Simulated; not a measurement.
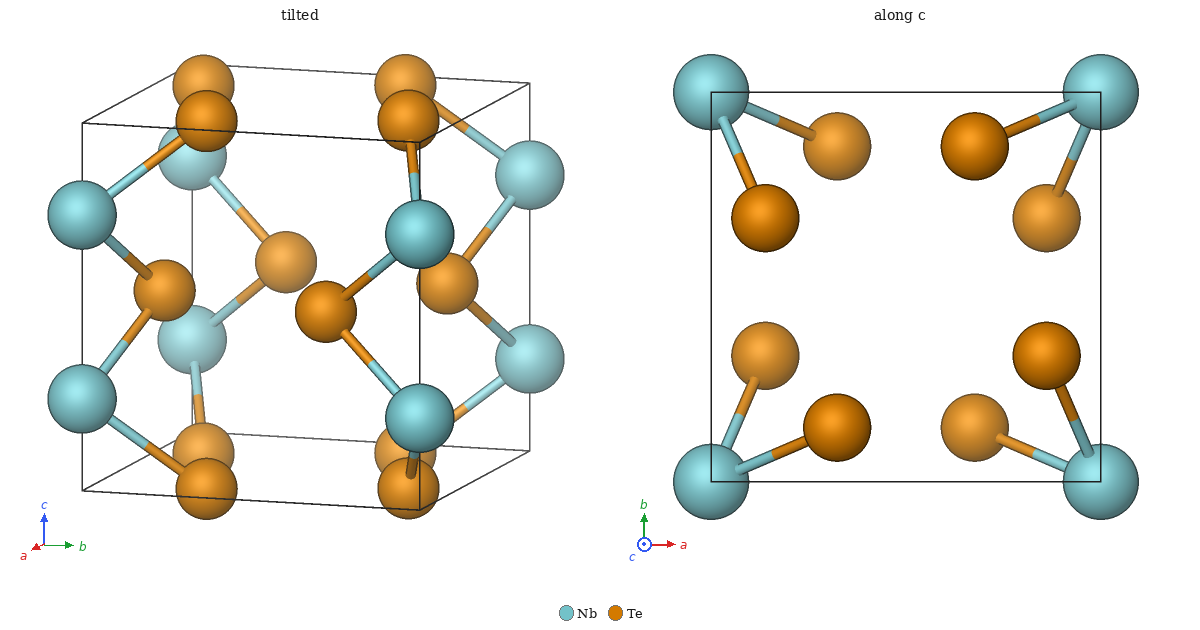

A ball-and-stick rendering, viewed slightly off an axis and along the c axis. Thin lines show the conventional unit cell, with boundary atoms drawn in all their periodic places.

NbTe4, space group P4/mcc (No. 124), a = 6.602 Å, b = 6.602 Å, c = 6.943 Å, α = 90.00°, β = 90.00°, γ = 90.00°. Starting structure: a structure as deposited in the Crystallography Open Database. Earlier steps of the study, as a rule a relaxation of our own, may have changed the cell and positions, so they can lie some per cent off the listed ones. A calculation with the program used it as input.

This one geometry was computed with an electronic-structure code (DFT, plane waves, PAW) at three levels of theory: PBE, PBE with spin-orbit coupling and r2SCAN. It was relaxed beforehand with r2SCAN.

> How does the band gap change with the level of theory?

All levels give a metal.

> Collect the results in a table.

| level | cutoff (eV) | k-mesh of the run's cell | gap (eV) | pressure (GPa) |
| --- | --- | --- | --- | --- |
| PBE | 420 | 4×4×4 | metal | 0.4 |
| PBE with spin-orbit coupling | 420 | 4×4×4 | metal | 0.6 |
| r2SCAN | 500 | 4×4×4 | metal | 0.0 |

Gaps are taken on the k-mesh or band path of each run.

Cost: 3 timed runs behind this (inputs of 10 atoms) needed 8.3 to 28 s of wall time each, on 2 threads of AMD EPYC 7R13 (Zen 3), plus one NVIDIA H100 GPU for one of the runs. Among them: PBE band structure, 25 s on 2 threads; r2SCAN single point, 28 s on 2 threads. Each time covers all that its run computed. The hosts were shared, so the times are rough. The program was a development build.
